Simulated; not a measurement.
System: Al.

Method: structures of one element relaxed from several starts, energies per atom over the lowest found; plane waves with PAW datasets, scalar-relativistic, 0 K, zero pressure, differences under 4 meV/atom not resolved, mostly without spin and no moment found where it was tried; k meshes differ from cell to cell, which blurs steps of a few meV. Level: r2SCAN.

- wave cutoff: 500 eV

The lowest cell of each common structure type is shown, the nine lowest types at most, among those that were run; symmetric cells are held by their symmetry and may be saddle points.

Predict the energies of relaxed structures above the lowest found. The cases: hcp; omega; fcc; dhcp; 9R (Sm type); beta-tin; A15; simple hexagonal; bcc.

The lowest is fcc; among the types shown, next comes dhcp, from 15.2 meV/atom up. In rising order: fcc (0.0); dhcp (15.2); 9R (Sm type) (24.1); hcp (36.6); A15 (89.9); bcc (113.0); omega (140.1); simple hexagonal (290.8); beta-tin (367.8), in meV/atom.

| structure | energy above the lowest (meV/atom) | volume per atom (Å³) |
| --- | --- | --- |
| hcp | 36.6 | 16.02 |
| omega | 140.1 | 16.46 |
| fcc | 0.0 | 15.89 |
| dhcp | 15.2 | 15.97 |
| 9R (Sm type) | 24.1 | 16.02 |
| beta-tin | 367.8 | 18.79 |
| A15 | 89.9 | 16.31 |
| simple hexagonal | 290.8 | 18.38 |
| bcc | 113.0 | 16.22 |

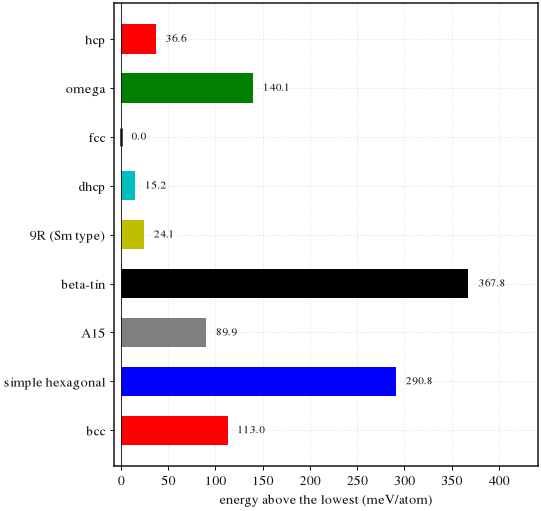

Limits of the calculation: the lowest cell of this level need not be the phase observed; 3 cells of other types, from 177 meV/atom up, lie in this range and aren't shown.

Timing: 14 timed runs behind this (r2SCAN cell relaxation) took 21 s to 3.2 min of wall time each (median 56 s), on one thread of Intel Xeon Platinum 8259CL (Skylake/Cascade Lake), where recorded. Some hosts were shared, so the times are rough. The program was a development build.
